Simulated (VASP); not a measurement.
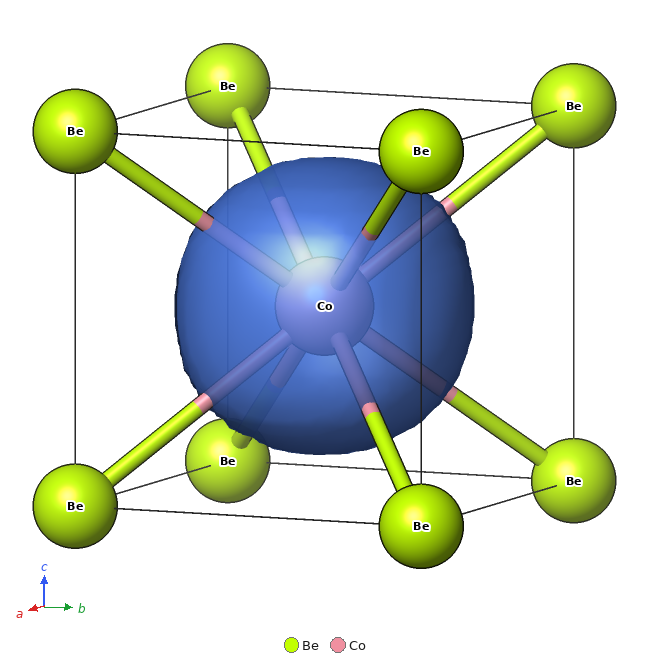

BeCo. Isosurface of the valence electron density at 0.4 e/Å³ (blue), seen slightly off an axis. Sticks mark near contacts.

Space group Pm-3m; a cell that goes back to a database of computed crystals (as listed there, or changed since), not necessarily the ambient phase; computed pressure about 5 GPa in this cell; spin-polarised.

The calculation used Kohn-Sham DFT of a periodic cell, PBE, VASP PAW PBE potentials, recommended in VASP 6.6.1.

In a PAW calculation such maps are meaningful between the atoms, not at the nuclei.

> What does this surface tell about the bonding?

At this value the density breaks into separate islands; it holds about 65 % of the electrons treated as valence. It bridges none of the near contacts. It is pinched off along the shortest Be–Co (2.23 Å) contacts. On the grid the lowest density along these lines, outside the cores, is 0.3 e/Å³ (Be–Co, 2.23 Å).

> How are the moments arranged in this solution?

Parallel moments, as they must be, since the calculation's own cell holds one magnetic site; site moments Co: −0.4 μB in one cell of 2 atoms.

Cost: the PBE single point behind this (2 atoms in its input) took 8.3 s of wall time on one MPI rank of Intel Xeon 6975P-C (Granite Rapids). The command was `mpirun -np 1 vasp_std > vasp.out`. The host was shared, so the time is rough.
